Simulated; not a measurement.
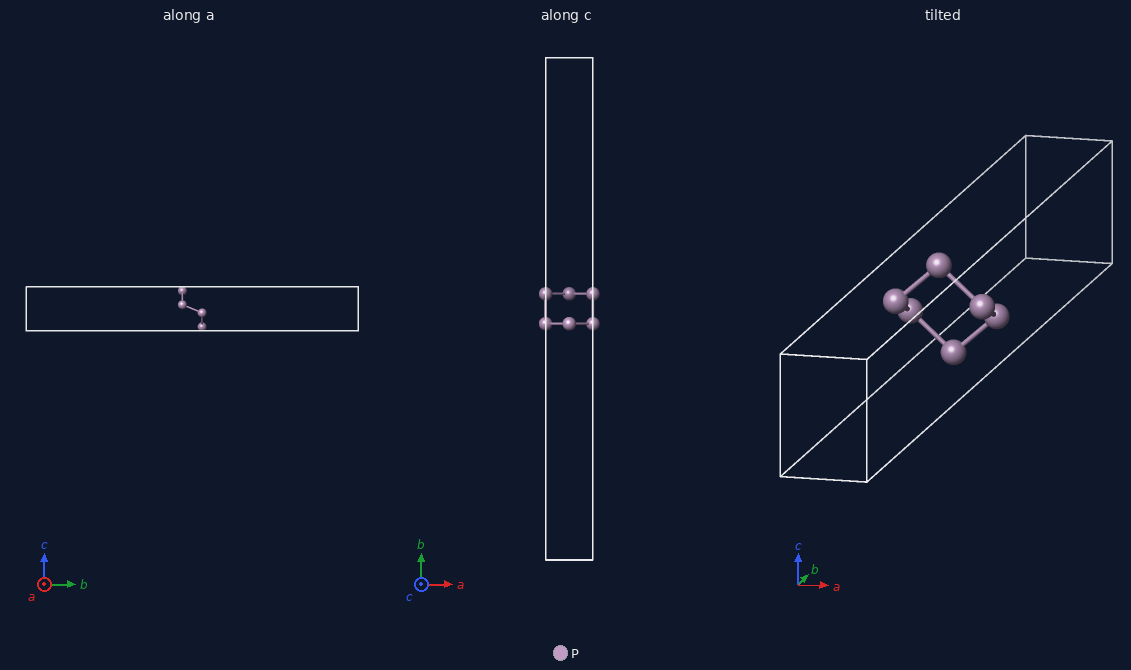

This ball-and-stick model is shown along the a axis, along the c axis and slightly off an axis. The simulation cell is outlined; an atom on or near a face, edge or corner is repeated at each equivalent position. Cell: a = 3.448 Å, b = 36.600 Å, c = 4.864 Å, α = 90.00°, β = 90.00°, γ = 90.00°.

The element is phosphorus. The cell holds four atoms. P is coordinated by three P in a trigonal pyramidal arrangement at about 2.3 Å. The contacts within bonding distance build P layers parallel to (010).

The model was built from a structure listed in the Materials Project. The cell was then strained or its atoms displaced on purpose. It went into a calculation with the program.

At this level of theory the run's own cell isn't at rest (force components up to 0.8 eV/Å), so its distances can differ from those at equilibrium, the more so the softer the solid.

Cost: the r2SCAN single point behind this (4 atoms in its input) needed 91 s (wall time) on one thread of Intel Xeon at 2.5 GHz (Skylake/Cascade Lake), with a peak memory of 1.8 GiB. The host was shared, so the time is rough. The program was a development build.
